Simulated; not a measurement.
**Single-point calculation of TaN (part 2 of 2)**

TaN (P6₃/mmc, 8 atoms in the cell); DFT PBE+U, scalar-relativistic, plane waves, PAW, Ueff = 5 eV on Ta atom 1 d; Ueff = 5 eV on Ta atom 2 d; Ueff = 5 eV on Ta atom 5 d; Ueff = 5 eV on Ta atom 6 d, spin-polarised; cutoff 420 eV, 7×7×4 k-mesh, Gaussian smearing of 0.05 eV, collinear spins. The structure derives from an entry of the Crystallography Open Database. It belongs to a series of runs on one base structure; here: ferromagnetic start, free, natural orbitals of the symmetric run filled by rank.

**What the program printed, continued**
```
--- Stress (GPa, compression-positive) ---
       36.882526       0.000000       0.000000
       -0.000000      35.320895       0.000000
        0.000000       0.000000     139.560576
  P = ⅓ Tr σ = 70.5880 GPa (705.880 kbar)
--- Band table (eV; the first three rows and the last of 96) ---
  k-point 0 ↑: bands = ["-46.1259", "-46.0662", "-45.8241", "-45.7730", "-14.3423", "-14.1082", "-13.5534", "-12.9892", "-12.8488", "-12.6481", "-12.6480", "-12.4348", "-12.2757", "-12.2757", "-11.3136", "-11.2251", "4.0840", "5.6265", "7.5569", "7.5730", "12.4328", "12.7580", "14.9867", "15.2415", "15.4784", "15.4847", "17.2787", "17.5418", "17.5565", "17.9278", "18.7440", "19.5323", "19.5375", "19.5824", "20.4875", "20.5066", "22.2327", "22.2484", "22.6592", "24.2828", "24.7802", "25.6142", "26.7674", "27.0026", "27.5704", "28.0403", "28.0502", "28.5245"]
  k-point 1 ↑: bands = ["-46.0822", "-46.0235", "-45.8688", "-45.8162", "-13.9586", "-13.7396", "-13.4681", "-13.0735", "-12.7901", "-12.5952", "-12.5951", "-12.4975", "-12.3320", "-12.3320", "-11.8325", "-11.7106", "4.5220", "5.9069", "6.8724", "7.2769", "12.9621", "13.7005", "14.8023", "15.6910", "15.8548", "15.8612", "17.1505", "17.3405", "17.4048", "18.1503", "18.4267", "18.4331", "18.8599", "20.0120", "21.0026", "21.0218", "22.3989", "22.9906", "23.0082", "24.5815", "25.0060", "26.3612", "26.3831", "26.6070", "27.2647", "27.2709", "27.9396", "28.0673"]
  k-point 2 ↑: bands = ["-45.9761", "-45.9761", "-45.9201", "-45.9201", "-13.2744", "-13.2744", "-12.9612", "-12.9612", "-12.7786", "-12.7786", "-12.6459", "-12.6459", "-12.4653", "-12.4653", "-12.4651", "-12.4651", "5.5976", "5.5976", "6.5878", "6.5878", "14.0554", "14.0554", "15.6173", "15.6173", "16.8509", "16.8509", "16.9104", "16.9104", "16.9170", "16.9170", "17.1052", "17.1052", "21.1015", "21.1015", "22.3206", "22.3206", "22.3399", "22.3399", "22.9502", "22.9502", "25.6207", "25.6207", "25.7405", "25.7405", "28.0956", "28.0956", "28.0998", "28.0998"]
  k-point 47 ↓: bands = ["-45.6749", "-45.6749", "-45.6705", "-45.6705", "-12.6893", "-12.6893", "-12.6744", "-12.6744", "-12.5560", "-12.5560", "-12.5313", "-12.5313", "-12.4740", "-12.4740", "-12.3024", "-12.3024", "6.6429", "6.6429", "6.8061", "6.8061", "15.1306", "15.1306", "15.4366", "15.4366", "16.2700", "16.2700", "16.2765", "16.2765", "17.5056", "17.5056", "18.1684", "18.1684", "22.8596", "22.8596", "23.5301", "23.5301", "24.1108", "24.1108", "24.6241", "24.6241", "27.0346", "27.0346", "27.2150", "27.2150", "28.8219", "28.8219", "28.8735", "28.8735"]
Occupation matrices written to [file]
--- Löwdin populations: 8 sites ---
  site symbol       q [e]    m [muB]
     0     Ta     12.1776     0.7283
     1     Ta     12.1776     0.7283
     2      N      5.7490    -0.0026
     3      N      5.7490    -0.0026
     4     Ta     12.1776     0.7283
     5     Ta     12.1776     0.7283
     6      N      5.7490    -0.0026
     7      N      5.7490    -0.0026
  spilling = 0.004076 (of n_electrons = 72.000000)
--- Occupation matrices: 4 shells (run DFT+U table (all-electron-ortho-atomic); ε = 1.66e-3) ---
  Ta0 d_5D: site group D3d (-3m); on the run's cell C2h (2/m)
  Ta0 d_5D up     Tr n = 2.2526  λ = 0.318 0.319 0.503 0.554 0.559  [2× yz 0.27 Eg(1.00)/Ag(0.50) | z2 1.00 A1g(1.00)/Ag(1.00) | x2-y2 0.54 Eg(1.00)/Ag(1.00) | xy 0.54 Eg(1.00)/Bg(1.00)]
  Ta0 d_5D dn     Tr n = 1.5444  λ = 0.200 0.206 0.291 0.291 0.557  [x2-y2 0.66 Eg(1.00)/Ag(1.00) | xy 0.68 Eg(1.00)/Bg(1.00) | 2× xz 0.34 Eg(1.00)/Ag(0.50) | z2 1.00 A1g(1.00)/Ag(1.00)]
  specified occupation → Ta0 d_5D up: matrix, ‖Δ‖_F = 0.8680, Tr Δ = -0.2526, displaced = 0.9536, d_λ = 0.8680; orbital distance = 0.0018
  specified occupation → Ta0 d_5D dn: matrix, ‖Δ‖_F = 0.7084, Tr Δ = -1.4444, displaced = 0.7222, d_λ = 0.7084; orbital distance = 0.0000
  Ta1 d_5D: site group D3d (-3m); on the run's cell C2h (2/m)
  Ta1 d_5D up     Tr n = 2.2526  λ = 0.318 0.319 0.503 0.554 0.559  [2× yz 0.27 Eg(1.00)/Ag(0.50) | z2 1.00 A1g(1.00)/Ag(1.00) | x2-y2 0.54 Eg(1.00)/Ag(1.00) | xy 0.54 Eg(1.00)/Bg(1.00)]
  Ta1 d_5D dn     Tr n = 1.5444  λ = 0.200 0.206 0.291 0.291 0.557  [x2-y2 0.66 Eg(1.00)/Ag(1.00) | xy 0.68 Eg(1.00)/Bg(1.00) | 2× xz 0.34 Eg(1.00)/Ag(0.50) | z2 1.00 A1g(1.00)/Ag(1.00)]
  specified occupation → Ta1 d_5D up: matrix, ‖Δ‖_F = 0.8680, Tr Δ = -0.2526, displaced = 0.9536, d_λ = 0.8680; orbital distance = 0.0018
  specified occupation → Ta1 d_5D dn: matrix, ‖Δ‖_F = 0.7084, Tr Δ = -1.4444, displaced = 0.7222, d_λ = 0.7084; orbital distance = 0.0000
  Ta4 d_5D: site group D3d (-3m); on the run's cell C2h (2/m)
  Ta4 d_5D up     Tr n = 2.2526  λ = 0.318 0.319 0.503 0.554 0.559  [2× yz 0.27 Eg(1.00)/Ag(0.50) | z2 1.00 A1g(1.00)/Ag(1.00) | x2-y2 0.54 Eg(1.00)/Ag(1.00) | xy 0.54 Eg(1.00)/Bg(1.00)]
  Ta4 d_5D dn     Tr n = 1.5444  λ = 0.200 0.206 0.291 0.291 0.557  [x2-y2 0.66 Eg(1.00)/Ag(1.00) | xy 0.68 Eg(1.00)/Bg(1.00) | 2× xz 0.34 Eg(1.00)/Ag(0.50) | z2 1.00 A1g(1.00)/Ag(1.00)]
  specified occupation → Ta4 d_5D up: matrix, ‖Δ‖_F = 0.8680, Tr Δ = -0.2526, displaced = 0.9536, d_λ = 0.8680; orbital distance = 0.0018
  specified occupation → Ta4 d_5D dn: matrix, ‖Δ‖_F = 0.7084, Tr Δ = -1.4444, displaced = 0.7222, d_λ = 0.7084; orbital distance = 0.0000
  Ta5 d_5D: site group D3d (-3m); on the run's cell C2h (2/m)
  Ta5 d_5D up     Tr n = 2.2526  λ = 0.318 0.319 0.503 0.554 0.559  [2× yz 0.27 Eg(1.00)/Ag(0.50) | z2 1.00 A1g(1.00)/Ag(1.00) | x2-y2 0.54 Eg(1.00)/Ag(1.00) | xy 0.54 Eg(1.00)/Bg(1.00)]
  Ta5 d_5D dn     Tr n = 1.5444  λ = 0.200 0.206 0.291 0.291 0.557  [x2-y2 0.66 Eg(1.00)/Ag(1.00) | xy 0.68 Eg(1.00)/Bg(1.00) | 2× xz 0.34 Eg(1.00)/Ag(0.50) | z2 1.00 A1g(1.00)/Ag(1.00)]
  specified occupation → Ta5 d_5D up: matrix, ‖Δ‖_F = 0.8680, Tr Δ = -0.2526, displaced = 0.9536, d_λ = 0.8680; orbital distance = 0.0018
  specified occupation → Ta5 d_5D dn: matrix, ‖Δ‖_F = 0.7084, Tr Δ = -1.4444, displaced = 0.7222, d_λ = 0.7084; orbital distance = 0.0000
  Tr n, λ and their labels are of the run-group-symmetrised matrices; stabiliser: 16 of 32 elements of G0×{1,Θ} (closed), max defect 6.4e-16 at τ = 3.5e-4
```

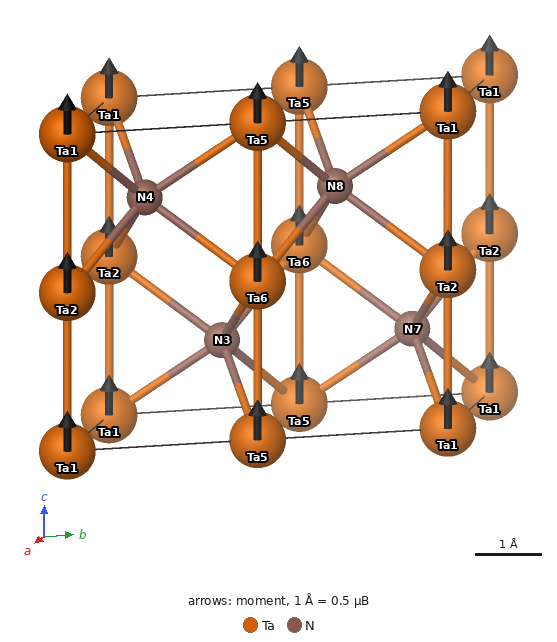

Magnetic moments of the sites as black arrows (ball-and-stick view of the cell of the calculation, seen slightly off an axis; atoms are numbered from 1 in the order of the input); small moments hardly show. The run is collinear, so the axis drawn is arbitrary. Site moments: all 4 Ta atoms (0.31 μB). They are counted near the atoms and needn't add up to the moment of the cell.

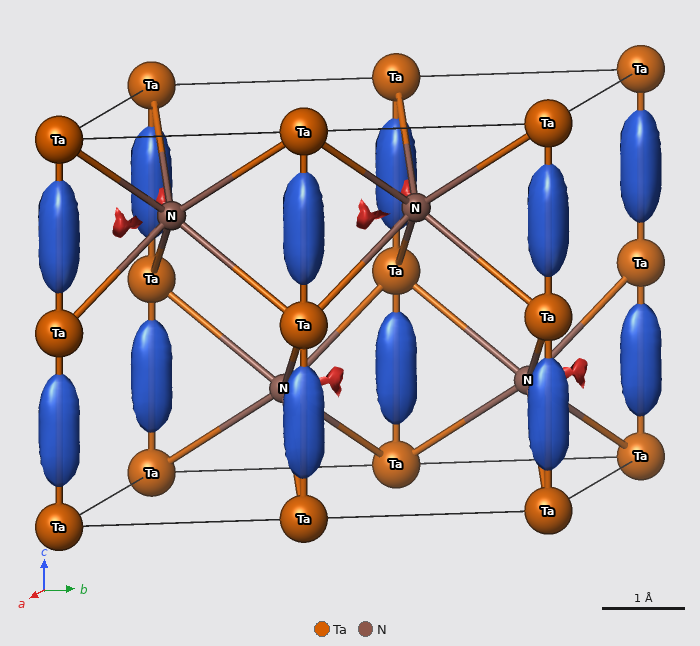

Isosurfaces of the magnetisation density (up minus down) at +0.02 (red) and −0.02 e/Å³ (blue), seen slightly off an axis. Sticks mark near contacts. The outline is the calculation cell. The cell of the calculation (8 atoms) carries 3.0 μB net. The plotted fields are those of the smooth pseudo-waves, so they aren't physical inside the PAW spheres.

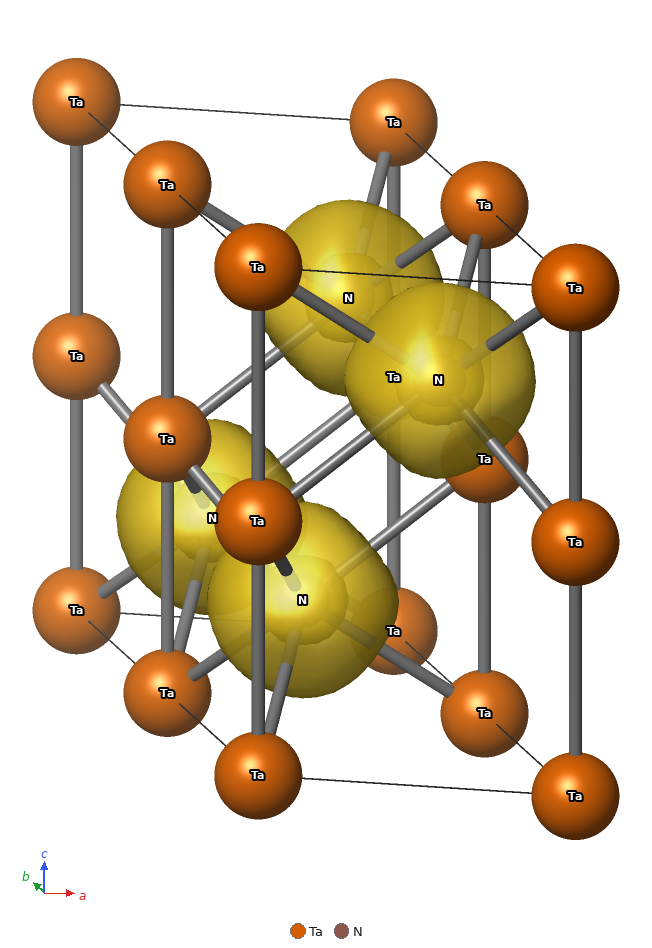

Isosurface of the electron localisation function at 0.65 (yellow), seen slightly off an axis. Only the valence region is drawn (cores and ρ < 0.01 e/Å³ removed). Sticks mark near contacts. The outline is the calculation cell. Along the contacts the grid gives the following. Ta–N (2.15 Å): the ELF is about 0.15 at the midpoint (no shared pair; the contact is polar). Ta–Ta (2.46 Å): the ELF is about 0.35 at the midpoint; no shared electron pair.

The run was set up as follows.

**Input file**
```yaml
crystal:
  lattice:
    - [3.04800184, 0.0, 0.0]
    - [-3.04800184, 5.27929406, 0.0]
    - [0.0, 0.0, 4.91799978]
  atoms:
    - { symbol: Ta, position: [0.0, 0.0, 0.0], spin: 2.0 }
    - { symbol: Ta, position: [0.0, 0.0, 0.5], spin: 2.0 }
    - { symbol: "N", position: [0.3333333333, 0.3333333334, 0.25] }
    - { symbol: "N", position: [0.6666666667, 0.1666666666, 0.75] }
    - { symbol: Ta, position: [0.0, 0.5, 0.0], spin: 2.0 }
    - { symbol: Ta, position: [0.0, 0.5, 0.5], spin: 2.0 }
    - { symbol: "N", position: [0.3333333333, 0.8333333333, 0.25] }
    - { symbol: "N", position: [0.6666666667, 0.6666666666, 0.75] }
basis:
  ecutwfc: 420
  ecutrho_ratio: 4
kpoints:
  mp_grid: { grid: [7, 7, 4] }
hamiltonian:
  xc: pbe
  hubbard:
    sites:
      - { site: 0, l: d, u_eff: 5.0, starting_ns: [{ spin: up, occupation_matrix: s0up }, { spin: down, occupation_matrix: s0down }] }
      - { site: 1, l: d, u_eff: 5.0, starting_ns: [{ spin: up, occupation_matrix: s1up }, { spin: down, occupation_matrix: s1down }] }
      - { site: 4, l: d, u_eff: 5.0, starting_ns: [{ spin: up, occupation_matrix: s4up }, { spin: down, occupation_matrix: s4down }] }
      - { site: 5, l: d, u_eff: 5.0, starting_ns: [{ spin: up, occupation_matrix: s5up }, { spin: down, occupation_matrix: s5down }] }
    occupation_matrices:
      s0up:
        matrix:
          - [0.02331, 0.0, -0.0378, 0.04128, 0.0]
          - [0.0, 0.45273, 0.0, 0.0, -0.47312]
          - [-0.0378, 0.0, 0.4518, -0.47152, 0.0]
          - [0.04128, 0.0, -0.47152, 0.53489, 0.0]
          - [0.0, -0.47312, 0.0, 0.0, 0.53727]
      s0down:
        matrix:
          - [0.02, 0.0, 0.0, 0.0, 0.0]
          - [0.0, 0.02, 0.0, 0.0, 0.0]
          - [0.0, 0.0, 0.02, 0.0, 0.0]
          - [0.0, 0.0, 0.0, 0.02, 0.0]
          - [0.0, 0.0, 0.0, 0.0, 0.02]
      s1up:
        matrix:
          - [0.02331, 0.0, 0.0378, 0.04128, 0.0]
          - [0.0, 0.45273, 0.0, 0.0, 0.47312]
          - [0.0378, 0.0, 0.4518, 0.47152, 0.0]
          - [0.04128, 0.0, 0.47152, 0.53489, 0.0]
          - [0.0, 0.47312, 0.0, 0.0, 0.53727]
      s1down:
        matrix:
          - [0.02, 0.0, 0.0, 0.0, 0.0]
          - [0.0, 0.02, 0.0, 0.0, 0.0]
          - [0.0, 0.0, 0.02, 0.0, 0.0]
          - [0.0, 0.0, 0.0, 0.02, 0.0]
          - [0.0, 0.0, 0.0, 0.0, 0.02]
      s4up:
        matrix:
          - [0.02331, 0.0, -0.0378, 0.04128, 0.0]
          - [0.0, 0.45273, 0.0, 0.0, -0.47312]
          - [-0.0378, 0.0, 0.4518, -0.47152, 0.0]
          - [0.04128, 0.0, -0.47152, 0.53489, 0.0]
          - [0.0, -0.47312, 0.0, 0.0, 0.53727]
      s4down:
        matrix:
          - [0.02, 0.0, 0.0, 0.0, 0.0]
          - [0.0, 0.02, 0.0, 0.0, 0.0]
          - [0.0, 0.0, 0.02, 0.0, 0.0]
          - [0.0, 0.0, 0.0, 0.02, 0.0]
          - [0.0, 0.0, 0.0, 0.0, 0.02]
      s5up:
        matrix:
          - [0.02331, 0.0, 0.0378, 0.04128, 0.0]
          - [0.0, 0.45273, 0.0, 0.0, 0.47312]
          - [0.0378, 0.0, 0.4518, 0.47152, 0.0]
          - [0.04128, 0.0, 0.47152, 0.53489, 0.0]
          - [0.0, 0.47312, 0.0, 0.0, 0.53727]
      s5down:
        matrix:
          - [0.02, 0.0, 0.0, 0.0, 0.0]
          - [0.0, 0.02, 0.0, 0.0, 0.0]
          - [0.0, 0.0, 0.02, 0.0, 0.0]
          - [0.0, 0.0, 0.0, 0.02, 0.0]
          - [0.0, 0.0, 0.0, 0.0, 0.02]
    ns_hold: { iters: 10 }
scf:
  occupations: { method: gaussian, width: 0.05 }
  lower_state_search: "off"
  max_iter: 150
output:
  forces: true
  stress: true
  eigenvalues: true
  populations: true
  hubbard:
    sites:
      - { site: 0, l: d }
      - { site: 1, l: d }
      - { site: 4, l: d }
      - { site: 5, l: d }
  write_density: true
  write_potential: true
  elf: true
  volumetric_format: npy
magnetization:
  spin_polarized: true
```

Command:
```bash
dft run input.yaml --threads 4 --pin off --max-ram 6144MiB --backend cpu --events-out ev --progress --plain --runs-dir out
```

**Key numbers**

- outcome: converged
- space group (tolerance 0.01 Å): P6₃/mmc (194)
- electrons treated: 72
- free energy: −41243.8996 eV
- Fermi energy: 23.223 eV
- gap on the k-point mesh: none (metallic)
- net moment of the cell: 2.97 μB
- integrated absolute moment: 3.11 μB
- pressure: 70.59 GPa
- largest force (length of the vector): 0.044 eV/Å
- hardware: 4 threads of Arm Neoverse N1, 98 GiB of memory available, shared host
- wall time: 55 s (CPU time 3.5 min)
- peak memory: 0.7 GiB

**Notes**

The program warns: the typed occupations were not kept. Spin–orbit coupling is left out, which matters for Ta.
